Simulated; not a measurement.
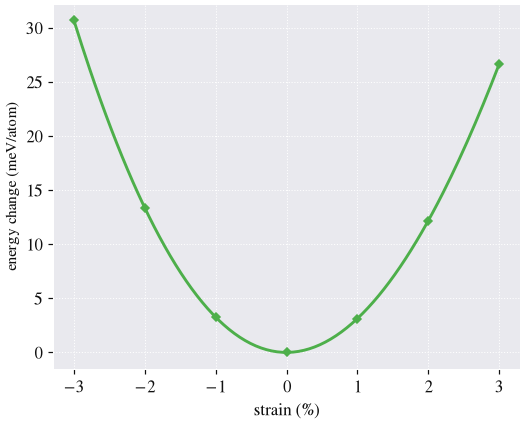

The plot gives the computed energy change against strain.

Calculation: energy, stress and cell of a relaxed crystal along a series of strains, atoms and what the cell freedom names relaxed within the symmetry; stress is positive in compression; plane waves with PAW datasets, Γ-centred k mesh; energies extrapolated to zero smearing. Level: PBEsol, no spin polarisation.

For which of these solids was it computed?
A. Al₂GaN₃, Cm (No. 8), 10.8 Å³/atom, strain kind isotropic
B. Al₃Ni₂, P-3m1 (No. 164), 13.5 Å³/atom, strain kind shear ca
C. Ni₂Ge, P6_3/mmc (No. 194), 11.4 Å³/atom, strain kind biaxial ab

C, Ni₂Ge: energy change from 0.00 meV/atom to 30.68 meV/atom. The others give: Al₃Ni₂, energy change from 0.00 meV/atom to 14.67 meV/atom; Al₂GaN₃, energy change from 0 meV/atom to 108 meV/atom.

For Al₃Ni₂, limits of the calculation: no spin polarisation, a magnetic state may lie lower.

For Ni₂Ge, limits of the calculation: no spin polarisation, a magnetic state may lie lower.

Run times: 18 timed runs behind this (inputs of 5 to 12 atoms) took 11 s to 2.5 min of wall time each (median 1.7 min), on 1 to 2 threads of various AMD EPYC, Arm Neoverse and Intel Xeon processors. The hosts were shared, so the times are rough. The program was a development build.
